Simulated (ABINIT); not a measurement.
**I: optical-spectrum calculation (part 2 of 2)**

Continued. System: I (Fmmm, 1 atom in the cell). Method: Kohn-Sham DFT of a periodic cell, LDA, PseudoDojo NC SR LDA v0.4.1 standard, no spin polarisation (ABINIT 10.8.3); cutoff 707.5 eV, 10×10×10 k-mesh, fermi-dirac of 0.05 eV. The structure derives from a Materials Project entry.

Geometry of the input (Å; fractional positions):
```
0.0000  2.3656  3.9098
2.1922  0.0000  3.9098
2.1922  2.3656  0.0000
I  0.0000  0.0000  0.0000
```

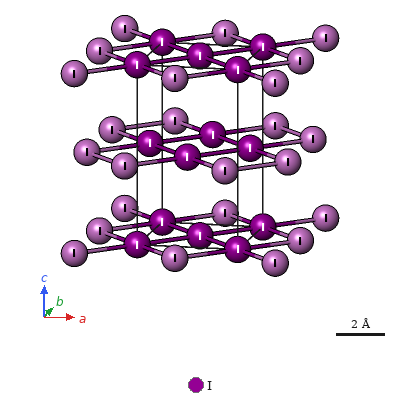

Fig. 1: The structure (ball-and-stick view of the cell 4 times as large as that of the calculation, set on its symmetry axes, seen slightly off an axis; neighbours outside the cell are drawn fainter). An atom can appear more than once, as a periodic image.

**Output, continued**
```
     iter   Etot(hartree)      deltaE(h)  residm     vres2
 ETOT  1  -13.005803170721    -1.301E+01 3.782E-02 9.740E+00
 ETOT  2  -13.010510474375    -4.707E-03 1.075E-02 5.600E-01
 ETOT  3  -13.010533151198    -2.268E-05 2.995E-02 5.382E-02
 ETOT  4  -13.010535285650    -2.134E-06 1.674E-03 6.559E-04
 ETOT  5  -13.010535328396    -4.275E-08 5.150E-04 6.552E-06
 ETOT  6  -13.010535328849    -4.532E-10 2.370E-04 7.461E-08
 ETOT  7  -13.010535328853    -3.405E-12 1.634E-04 2.688E-09
 ETOT  8  -13.010535328853     6.750E-14 2.623E-04 6.804E-12
 ETOT  9  -13.010535328853    -2.487E-14 2.444E-04 3.289E-14

 At SCF step    9       vres2   =  3.29E-14 < tolvrs=  1.00E-12 =>converged.

 Cartesian components of stress tensor (hartree/bohr^3)
  sigma(1 1)=  1.02099561E-04  sigma(3 2)= -7.40727425E-14
  sigma(2 2)=  1.14248780E-04  sigma(3 1)=  2.57034764E-15
  sigma(3 3)=  5.32445995E-05  sigma(2 1)=  1.27858785E-13

--- !ResultsGS
iteration_state: {dtset: 1, }
comment   : Summary of ground state results
lattice_vectors:
- [  0.0000000,   4.4703370,   7.3885270, ]
- [  4.1427435,   0.0000000,   7.3885270, ]
- [  4.1427435,   4.4703370,   0.0000000, ]
lattice_lengths: [   8.63564,    8.47069,    6.09477, ]
lattice_angles: [ 70.584,  67.686,  41.731, ] # degrees, (23, 13, 12)
lattice_volume:   2.7366306E+02
convergence: {deltae: -2.487E-14, res2:  3.289E-14, residm:  2.444E-04, diffor: null, }
etotal    :  -1.30105353E+01
entropy   :   0.00000000E+00
fermie    :   7.07241247E-02
cartesian_stress_tensor: # hartree/bohr^3
- [  1.02099561E-04,   1.27858785E-13,   2.57034764E-15, ]
- [  1.27858785E-13,   1.14248780E-04,  -7.40727425E-14, ]
- [  2.57034764E-15,  -7.40727425E-14,   5.32445995E-05, ]
pressure_GPa:  -2.6439E+00
xred      :
- [  0.0000E+00,   0.0000E+00,   0.0000E+00,  I]
cartesian_forces: # hartree/bohr
- [ -0.00000000E+00,  -0.00000000E+00,  -0.00000000E+00, ]
force_length_stats: {min:   0.00000000E+00, max:   0.00000000E+00, mean:   0.00000000E+00, }
...

 Integrated electronic density in atomic spheres:
 ------------------------------------------------
 Atom  Sphere_radius  Integrated_density
    1        2.00000          2.81873929
================================================================================

 ----iterations are completed or convergence reached----

 Mean square residual over all n,k,spin=   35.519E-08; max=  24.443E-05
 reduced coordinates (array xred) for    1 atoms
       0.000000000000      0.000000000000      0.000000000000
 rms dE/dt=  0.0000E+00; max dE/dt=  0.0000E+00; dE/dt below (all hartree)
    1       0.000000000000      0.000000000000      0.000000000000

 cartesian coordinates (angstrom) at end:
    1      0.00000000000000     0.00000000000000     0.00000000000000

 cartesian forces (hartree/bohr) at end:
    1     -0.00000000000000    -0.00000000000000    -0.00000000000000
 frms,max,avg= 0.0000000E+00 0.0000000E+00   0.000E+00  0.000E+00  0.000E+00 h/b

 cartesian forces (eV/Angstrom) at end:
    1     -0.00000000000000    -0.00000000000000    -0.00000000000000
 frms,max,avg= 0.0000000E+00 0.0000000E+00   0.000E+00  0.000E+00  0.000E+00 e/A
 length scales=  8.635638045528  8.470693944080  6.094771243993 bohr
              =  4.569782852200  4.482498192700  3.225214045800 angstroms
 Fermi (or HOMO) energy (hartree) =   0.07072   Average Vxc (hartree)=  -0.31770
 Eigenvalues (hartree) for nkpt= 171  k points:
 kpt#   1, nband=  8, wtk=  0.00100, kpt=  0.0000  0.0000  0.0000 (reduced coord)
  -0.44201    0.00149    0.09897    0.10819    0.22766    0.35196    0.37190    0.52292
      occupation numbers for kpt#   1
   2.00000    2.00000    0.00000    0.00000    0.00000    0.00000    0.00000    0.00000
 prteigrs : prtvol=0 or 1, do not print more k-points.

--- !EnergyTerms
iteration_state     : {dtset: 1, }
comment             : Components of total free energy in Hartree
kinetic             :  3.12494284534565E+00
hartree             :  1.18084610883163E+00
xc                  : -3.94267338544299E+00
Ewald energy        : -1.06015314276184E+01
psp_core            :  4.39624567449823E-01
local_psp           : -5.21879521865964E+00
non_local_psp       :  2.00725812467744E+00
internal            : -1.30103283854164E+01
'-kT*entropy'       : -2.06943436281657E-04
total_energy        : -1.30105353288527E+01
total_energy_eV     : -3.54034702100393E+02
band_energy         : -8.88892905267469E-01
...

 Cartesian components of stress tensor (hartree/bohr^3)
  sigma(1 1)=  1.02099561E-04  sigma(3 2)= -7.40727425E-14
  sigma(2 2)=  1.14248780E-04  sigma(3 1)=  2.57034764E-15
  sigma(3 3)=  5.32445995E-05  sigma(2 1)=  1.27858785E-13

-Cartesian components of stress tensor (GPa)         [Pressure= -2.6439E+00 GPa]
- sigma(1 1)=  3.00387280E+00  sigma(3 2)= -2.17929532E-09
- sigma(2 2)=  3.36131516E+00  sigma(3 1)=  7.56222385E-11
- sigma(3 3)=  1.56651020E+00  sigma(2 1)=  3.76173534E-09

================================================================================
== DATASET  2 ==================================================================

--- !DatasetInfo
iteration_state: {dtset: 2, }
dimensions: {natom: 1, nkpt: 171, mband: 14, nsppol: 1, nspinor: 1, nspden: 1, mpw: 1758, }
cutoff_energies: {ecut:  26.0, pawecutdg:  -1.0, }
electrons: {nelect:   7.00000000E+00, charge:   0.00000000E+00, occopt:   3.00000000E+00, tsmear:   1.83746611E-03, }
meta: {optdriver: 0, ionmov: 0, optcell: 0, iscf: -3, paral_kgb: 0, }
...

 mkfilename : getden/=0, take file _DEN from output of DATASET   1.

 Exchange-correlation functional for the present dataset will be:
  LDA: Perdew-Wang 92 LSD fit to Ceperley-Alder data - ixc=7
  J.P.Perdew and Y.Wang, PRB 45, 13244 (1992)

 Real(R)+Recip(G) space primitive vectors, cartesian coordinates (Bohr,Bohr^-1):
 R(1)=  0.0000000  4.4703370  7.3885270  G(1)= -0.1206930  0.1118484  0.0676725
 R(2)=  4.1427435  0.0000000  7.3885270  G(2)=  0.1206930 -0.1118484  0.0676725
 R(3)=  4.1427435  4.4703370  0.0000000  G(3)=  0.1206930  0.1118484 -0.0676725
 Unit cell volume ucvol=  2.7366306E+02 bohr^3
 Angles (23,13,12)=  7.05836908E+01  6.76855441E+01  4.17307651E+01 degrees

 getcut: wavevector=  0.0000  0.0000  0.0000  ngfft=  40  40  40
         ecut(hartree)=     26.000   => boxcut(ratio)=   2.01963
--------------------------------------------------------------------------------

================================================================================

--- !BeginCycle
iteration_state: {dtset: 2, }
solver: {iscf: -3, nstep: 120, nline: 4, wfoptalg: 0, }
tolerances: {tolwfr: 1.00E-12, }
...

     iter   Etot(hartree)      deltaE(h)  residm     vres2
 Non-SCF case, kpt    1 (  0.00000  0.00000  0.00000), residuals and eigenvalues=
  2.41E-13  2.02E-13  4.18E-13  4.99E-14  1.62E-13  2.19E-13  6.25E-13  3.64E-13
  1.63E-13  4.12E-13  8.30E-13  1.32E-12  1.00E-12  5.06E-07
 -4.4201E-01  1.4946E-03  9.8968E-02  1.0819E-01  2.2766E-01  3.5196E-01
  3.7190E-01  5.2289E-01  5.2960E-01  5.3389E-01  5.7048E-01  7.3969E-01
  7.3990E-01  8.7756E-01
 prteigrs : prtvol=0 or 1, do not print more k-points.

--- !ResultsGS
iteration_state: {dtset: 2, }
comment   : Summary of ground state results
lattice_vectors:
- [  0.0000000,   4.4703370,   7.3885270, ]
- [  4.1427435,   0.0000000,   7.3885270, ]
- [  4.1427435,   4.4703370,   0.0000000, ]
lattice_lengths: [   8.63564,    8.47069,    6.09477, ]
lattice_angles: [ 70.584,  67.686,  41.731, ] # degrees, (23, 13, 12)
lattice_volume:   2.7366306E+02
convergence: {deltae:  0.000E+00, res2:  0.000E+00, residm:  9.981E-13, diffor:  0.000E+00, }
etotal    :  -1.30105353E+01
entropy   :   0.00000000E+00
fermie    :   7.07241244E-02
cartesian_stress_tensor: null
pressure_GPa: null
xred      :
- [  0.0000E+00,   0.0000E+00,   0.0000E+00,  I]
cartesian_forces: null
force_length_stats: {min: null, max: null, mean: null, }
...

 Integrated electronic density in atomic spheres:
 ------------------------------------------------
 Atom  Sphere_radius  Integrated_density
    1        2.00000          2.81873929
================================================================================

 ----iterations are completed or convergence reached----

 Mean square residual over all n,k,spin=   41.556E-14; max=  99.808E-14
 reduced coordinates (array xred) for    1 atoms
       0.000000000000      0.000000000000      0.000000000000

 cartesian coordinates (angstrom) at end:
    1      0.00000000000000     0.00000000000000     0.00000000000000
 length scales=  8.635638045528  8.470693944080  6.094771243993 bohr
              =  4.569782852200  4.482498192700  3.225214045800 angstroms
 Eigenvalues (hartree) for nkpt= 171  k points:
 kpt#   1, nband= 14, wtk=  0.00100, kpt=  0.0000  0.0000  0.0000 (reduced coord)
  -0.44201    0.00149    0.09897    0.10819    0.22766    0.35196    0.37190    0.52289
   0.52960    0.53389    0.57048    0.73969    0.73990    0.87756
      occupation numbers for kpt#   1
   2.00000    2.00000    0.00000    0.00000    0.00000    0.00000    0.00000    0.00000
   0.00000    0.00000    0.00000    0.00000    0.00000    0.00000
 prteigrs : prtvol=0 or 1, do not print more k-points.

--- !EnergyTerms
iteration_state     : {dtset: 2, }
comment             : Components of total free energy in Hartree
kinetic             :  3.12494276103992E+00
hartree             :  1.18084610883163E+00
xc                  : -3.94267338544299E+00
Ewald energy        : -1.06015314276184E+01
psp_core            :  4.39624567449823E-01
local_psp           : -5.21879521865964E+00
non_local_psp       :  2.00725820952718E+00
internal            : -1.30103283848724E+01
'-kT*entropy'       : -2.06943437038468E-04
total_energy        : -1.30105353283095E+01
...

--- !EnergyTermsDC
iteration_state     : {dtset: 2, }
comment             : '"Double-counting" decomposition of free energy'
band_energy         : -8.88892907896375E-01
Ewald energy        : -1.06015314276184E+01
psp_core            :  4.39624567449823E-01
xc_dc               : -1.95952861732871E+00
internal            : -1.30103283853936E+01
'-kT*entropy'       : -2.06943437038468E-04
total_energy_dc     : -1.30105353288307E+01
...

================================================================================
== DATASET  3 ==================================================================

--- !DatasetInfo
iteration_state: {dtset: 3, }
dimensions: {natom: 1, nkpt: 171, mband: 10, nsppol: 1, nspinor: 1, nspden: 1, mpw: 1758, }
cutoff_energies: {ecut:  26.0, pawecutdg:  -1.0, }
electrons: {nelect:   7.00000000E+00, charge:   0.00000000E+00, occopt:   3.00000000E+00, tsmear:   1.83746611E-03, }
meta: {optdriver: 8, wfk_task: 7, }
...

 mkfilename : getwfk/=0, take file _WFK from output of DATASET   2.

 Exchange-correlation functional for the present dataset will be:
  LDA: Perdew-Wang 92 LSD fit to Ceperley-Alder data - ixc=7
  J.P.Perdew and Y.Wang, PRB 45, 13244 (1992)

--------------------------------------------------------------------------------

 Computation of velocity matrix elements (DDK)

 Parameters extracted from the Abinit header:
    ecut:     26.0
    nkpt:    1000
    mband:   14
    nsppol:  1
    nspinor: 1
    useylm:  0
    inclvkb: 2
    bmin: 1, bmax: 14
    Computing diagonal and off-diagonal matrix elements
    Between band index bmin: 1, bmax: 14

== END DATASET(S) ==============================================================
================================================================================

 -outvars: echo values of variables after computation  --------
            acell      8.6356380455E+00  8.4706939441E+00  6.0947712440E+00 Bohr
           etotal1    -1.3010535329E+01
           etotal2    -1.3010535329E+01
           etotal3     0.0000000000E+00
            fcart1    -0.0000000000E+00 -0.0000000000E+00 -0.0000000000E+00
            fcart3     0.0000000000E+00  0.0000000000E+00  0.0000000000E+00
            rprim      0.0000000000E+00  5.1766145560E-01  8.5558554070E-01
                       4.8906778600E-01  0.0000000000E+00  8.7224578000E-01
                       6.7972092260E-01  7.3347083610E-01  0.0000000000E+00
           strten1     1.0209956132E-04  1.1424878007E-04  5.3244599519E-05
                      -7.4072742477E-14  2.5703476424E-15  1.2785878532E-13
           strten3     0.0000000000E+00  0.0000000000E+00  0.0000000000E+00
                       0.0000000000E+00  0.0000000000E+00  0.0000000000E+00
 Calculation completed.
```

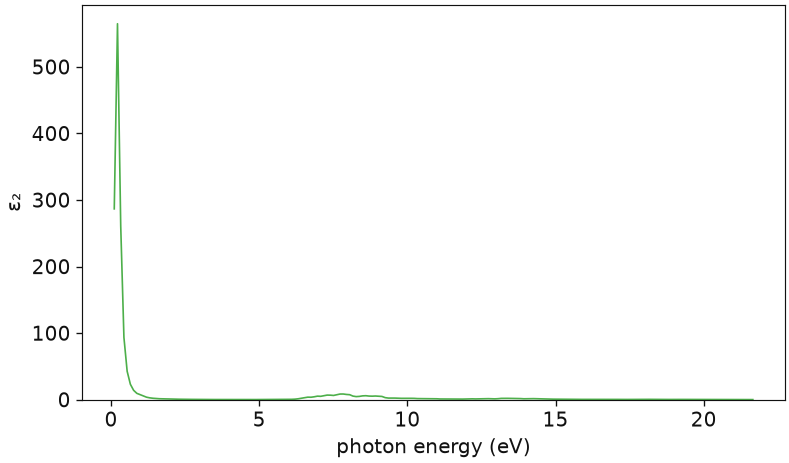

Fig. 2: Imaginary part of the dielectric function (first component that the program prints). The highest peak, 564.7, lies at 0.22 eV.
